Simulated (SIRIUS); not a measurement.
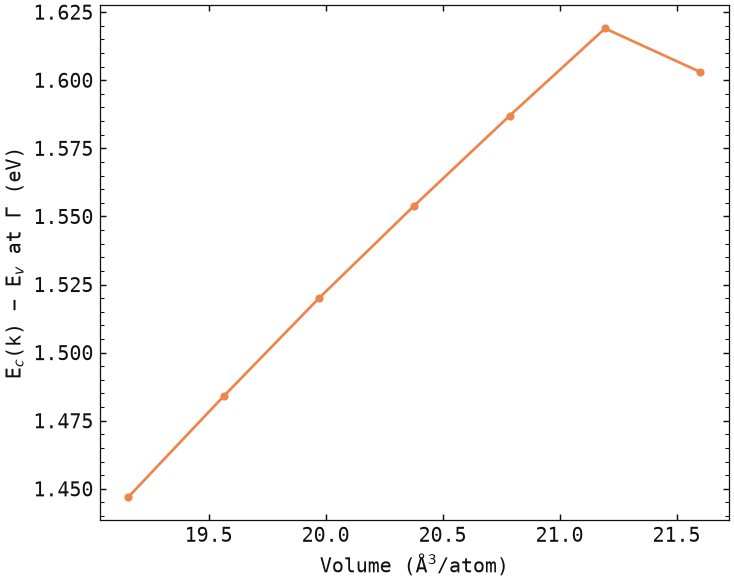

Lowest conduction level at Γ, counted from the valence-band top at Γ.

System: AlGaP$_{2}$, space group P-4m2, 4 atoms in the cell. The cell is scaled at fixed shape and fractional positions. At 20.38 Å³/atom, a = 3.865 Å, c = 5.456 Å (tetragonal axes). Level of theory: PBEsol, all-electron FP-LAPW, no spin polarisation, no spin-orbit coupling, 7×7×5 k mesh; code SIRIUS.

**How does this level move from 19.16 Å³/atom to 21.60 Å³/atom?**

Γ goes from 1.45 through a maximum of 1.62 eV near 21.19 Å³/atom to 1.60 eV.

The values:
```csv
volume,Γ (eV)
19.16 Å³/atom,1.45
19.56 Å³/atom,1.48
19.97 Å³/atom,1.52
20.38 Å³/atom,1.55
20.79 Å³/atom,1.59
21.19 Å³/atom,1.62
21.60 Å³/atom,1.60
```

The smallest gap over all k points computed is 1.39, 1.43, 1.47, 1.50, 1.54, 1.57 and 1.59 eV in turn; it lies up to 0.05 eV under the lowest value plotted. LDA, GGA and most meta-GGA functionals understate gaps. The cell comes from a database of computed structures, and whether it is the stable form of this composition wasn't checked. A mesh with an odd division misses points of the zone boundary, where a smaller gap can lie.

Time and hardware: 7 timed runs behind this (PBEsol equation of state; inputs of 4 atoms) took 2 to 2.4 min of wall time each (median 2.2 min), on one thread of Intel Xeon Platinum 8488C (Sapphire Rapids). The hosts were shared with other jobs, which can slow a run.
